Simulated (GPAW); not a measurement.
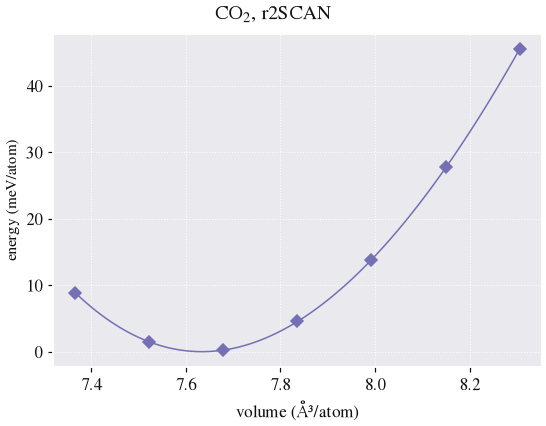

Plotted: energy against volume for CO₂, space group I-42d (No. 122).

Structure:
```cif
data_structure
_symmetry_space_group_name_H-M 'P 1'
_symmetry_Int_Tables_number 1
_cell_length_a 4.1090
_cell_length_b 4.1090
_cell_length_c 4.1090
_cell_angle_alpha 122.552
_cell_angle_beta 122.552
_cell_angle_gamma 85.634
_cell_volume 47.01
loop_
_atom_site_label
_atom_site_type_symbol
_atom_site_fract_x
_atom_site_fract_y
_atom_site_fract_z
_atom_site_occupancy
O1 O 0.87500 0.95980 0.58480 1
O2 O 0.37500 0.29020 0.41520 1
O3 O 0.04020 0.62500 0.91520 1
O4 O 0.70980 0.12500 0.08480 1
C1 C 0.00000 0.00000 0.00000 1
C2 C 0.75000 0.25000 0.50000 1
```

Computed with GPAW 26.7.0: PAW DFT in plane waves, on a grid or in atomic orbitals, no spin polarisation; energies at scaled volumes of the given cell, shape and fractions fixed, counted from the fit's minimum, third-order Birch-Murnaghan fit. Level: r2SCAN.

- k mesh: 6×6×6
- occupations: Fermi–Dirac
- smearing width: 0.05 eV
- potentials: GPAW PAW data sets (gpaw data 1.2.1)
- wave cutoff: 800 eV
- program settings: basis pw

This calculation gives: equilibrium volume 7.63 Å³/atom and bulk modulus 285 GPa.

Now the level changes from r2SCAN to LDA. How do these quantities change?

The equilibrium volume falls from 7.63 to 7.47 Å³/atom (−2.1 %) and the bulk modulus rises from 285 to 298 GPa (+4.6 %).

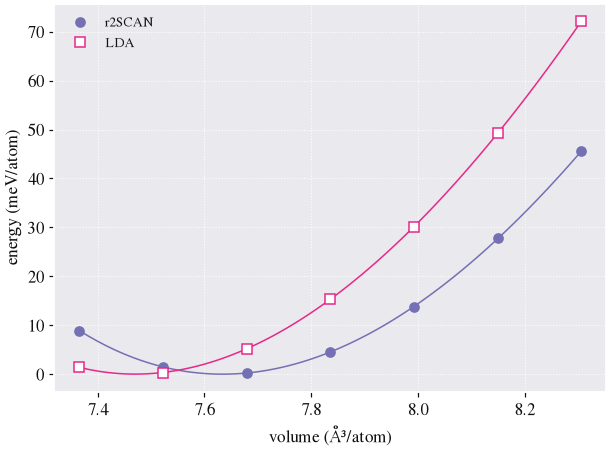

The two results together.

For r2SCAN, limits of the calculation: the fit and the printed pressures may not fully agree, or the minimum may lie near the end of the range; the atomic fractions, and in a volume scan the shape, are frozen while scaling, which makes layered, chain and framework solids too stiff.

For LDA, limits of the calculation: the atomic fractions, and in a volume scan the shape, are frozen while scaling, which makes layered, chain and framework solids too stiff.

V0 and the bulk modulus come from third-order Birch–Murnaghan fits.

Wall-clock times with 6 atoms in the input: r2SCAN equation of state, 4.5 min on 4 MPI ranks; LDA equation of state, 5.1 min on one thread. They ran on Arm Neoverse V2. Each time covers all that its run computed. The hosts were shared with other jobs.
